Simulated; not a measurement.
```xyz
14
Lattice="6.6690 0.0000 0.0000 0.0000 6.6690 0.0000 0.0000 0.0000 6.6690" Properties=species:S:1:pos:R:3 pbc="T T T"
Si    3.3345    3.3345    3.3345
Si    0.0000    0.0000    0.0000
C     5.0018    1.6673    1.6673
C     1.6673    1.6673    5.0018
C     5.0018    5.0018    5.0018
C     1.6673    5.0018    1.6673
N     0.9705    5.6986    0.9705
N     4.3050    4.3050    4.3050
N     5.6986    5.6986    5.6986
N     2.3640    4.3050    2.3640
N     2.3640    2.3640    4.3050
N     4.3050    2.3640    2.3640
N     0.9705    0.9705    5.6986
N     5.6986    0.9705    0.9705
```

Space group Pn-3m; a structure from a database of computed crystals, not necessarily the ambient phase.

These are results of DFT PBEsol, scalar-relativistic, plane waves, PAW, not measurements.

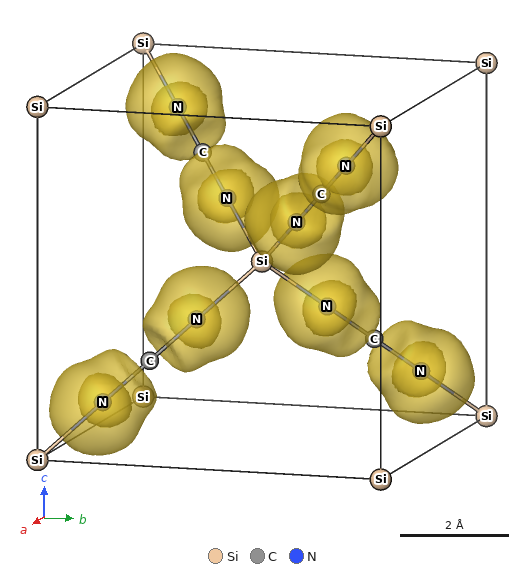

SiC$_{2}$N$_{4}$. Isosurface of the ELF at 0.75 (yellow), seen slightly off an axis. Core shells and regions of very low density are left out. Sticks mark near contacts.

In a PAW calculation such maps are meaningful between the atoms, not at the nuclei.

### Where are the electrons localised?

At this value the surface marks out eight regions wrapped around N (the valence shell of each), counted in one cell of 14 atoms. Regions shared between cells count once.

Values along the shortest contacts:
C–N (1.21 Å): the ELF peaks at about 0.85 between the atoms (inside overlapping PAW spheres, so only a guide) (a short, multiple covalent bond). Si–N (1.68 Å): the ELF peaks at about 0.90 between the atoms: a polar covalent bond.

Timing: the PBEsol cell relaxation behind this (14 atoms in its input) took 8.4 s of wall time on 4 threads of Intel Xeon 6975P-C (Granite Rapids), with a peak memory of 0.76 GiB. Launch command: `dft run input.yaml --threads 4 --pin off --max-ram 10240MiB --backend cpu --events-out ev --progress --plain --runs-dir out`. The host was shared, and the program was a development build.
